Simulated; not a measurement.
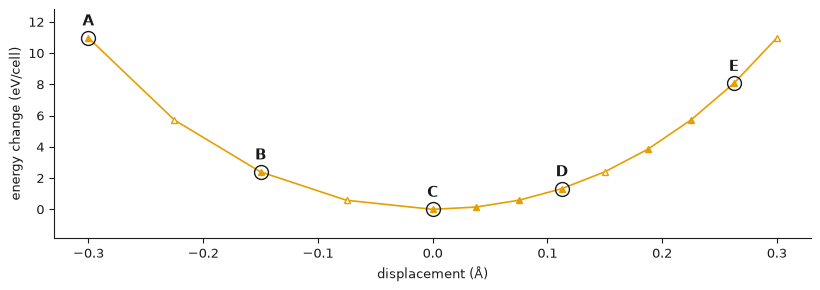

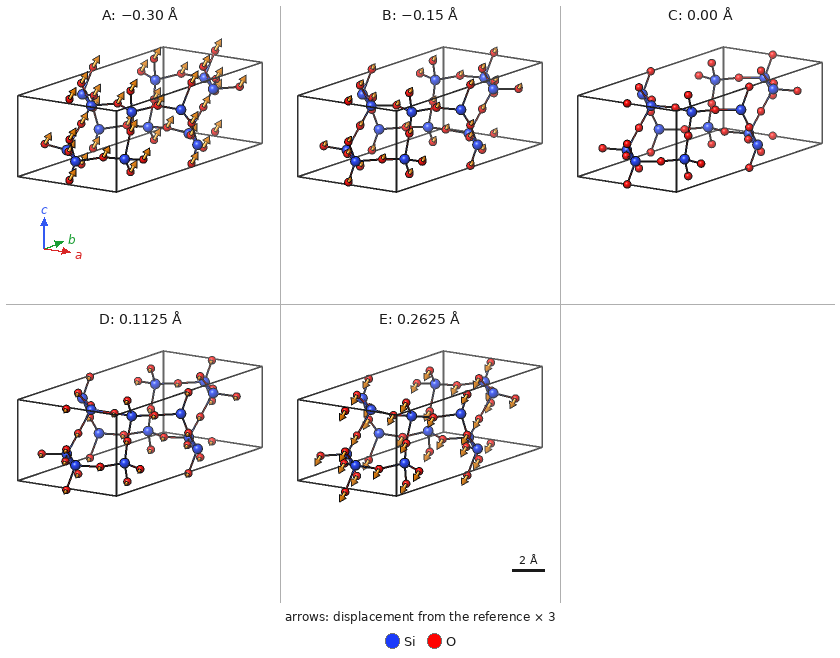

Crystalline SiO₂ (Cmcm): the whole O sublattice is shifted rigidly, towards the nearest copy of atom 1 (Si) at 1.612 Å, all else fixed. The lettered frames are marked on the plot. Hollow markers are points alike by symmetry, not computed again. Style: ball-and-stick. Shown: the conventional cell (2 times the calculation's cell), repeated 1 × 1 × 1 with one cell outlined, from a free direction. Orange arrows: displacements from the reference. Lengths and directions refer to the drawn axes.

Computed with DFT PBEsol, scalar-relativistic, plane waves, PAW. Set-up: plane-wave cutoff 420 eV; k-point mesh 4 × 4 × 4; occupations gaussian; smearing width 0.05 eV; no spin polarisation. Energies (free energies at the smearing named) are counted from the relaxed crystal.

Read off the main features of the energy profile.

Of the computed points the lowest is at the displacement 0.00 Å, 0.00 eV/cell. The curvature at zero is about 210 eV/Å² per cell. The well is symmetric. At the highest point the shortest interatomic distance is 1.31 Å, against 1.61 Å in the reference. The distortion takes the space group from Cmcm to P1.

Run times: 9 of the runs behind this (PBEsol single point; inputs of 18 atoms) needed 7 to 24 s of wall time each (median 15 s), on 4 threads of Arm Neoverse V2. Launch command: `dft run input.yaml --threads 4 --pin off --max-ram 9216MiB --backend cpu --events-out ev --progress --plain --runs-dir out`. The hosts were shared with other jobs. The program was a development build.
